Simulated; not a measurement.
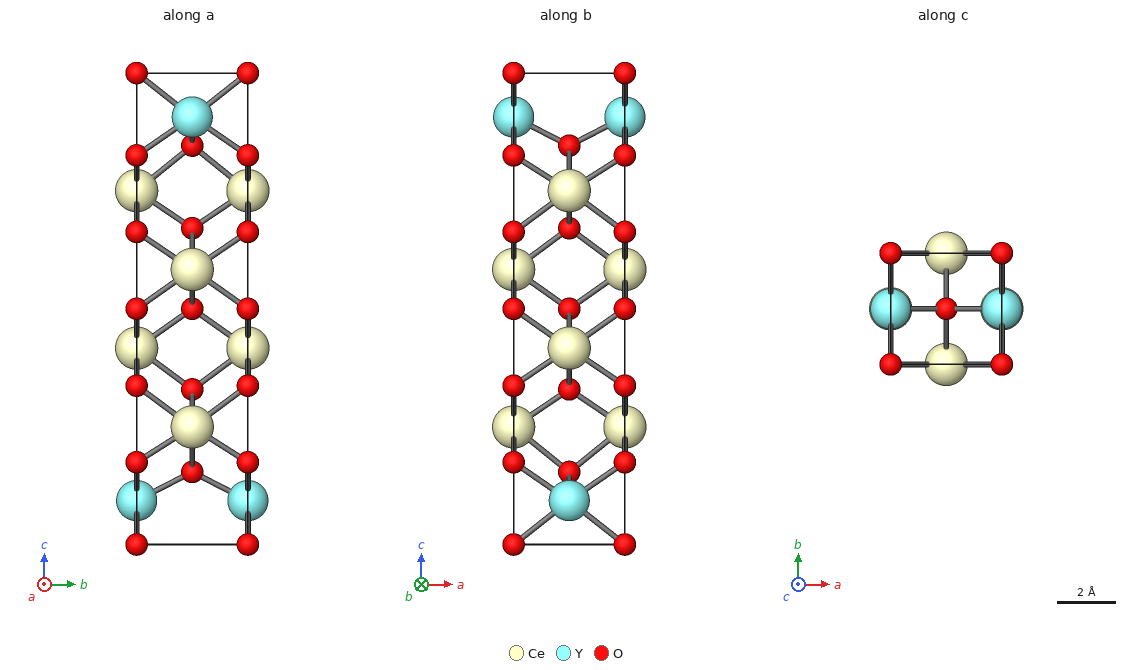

Ball-and-stick drawing of the structure, looking along the a axis, along the b axis and along the c axis. Lines trace the edges of the conventional unit cell.

The box has a = 3.859 Å, b = 3.859 Å, c = 16.351 Å, α = 90.00°, β = 90.00°, γ = 90.00°.

The composition is Ce₄Y₂O₁₁.

> What is the Hermann-Mauguin symbol of the space group?

P-4m2 (No. 115).

> How do the bonded atoms link up through the crystal?

The bonds build a three-dimensional framework.

Starting structure: a structure listed in the Materials Project. Earlier steps of the study may have refined or changed the cell and positions. A calculation with the program used it as input.

Time and hardware: the run behind this (17 atoms in its input) needed 3.5 min of wall time on one thread of Arm Neoverse V2. The host was shared with other jobs. The program was a development build.
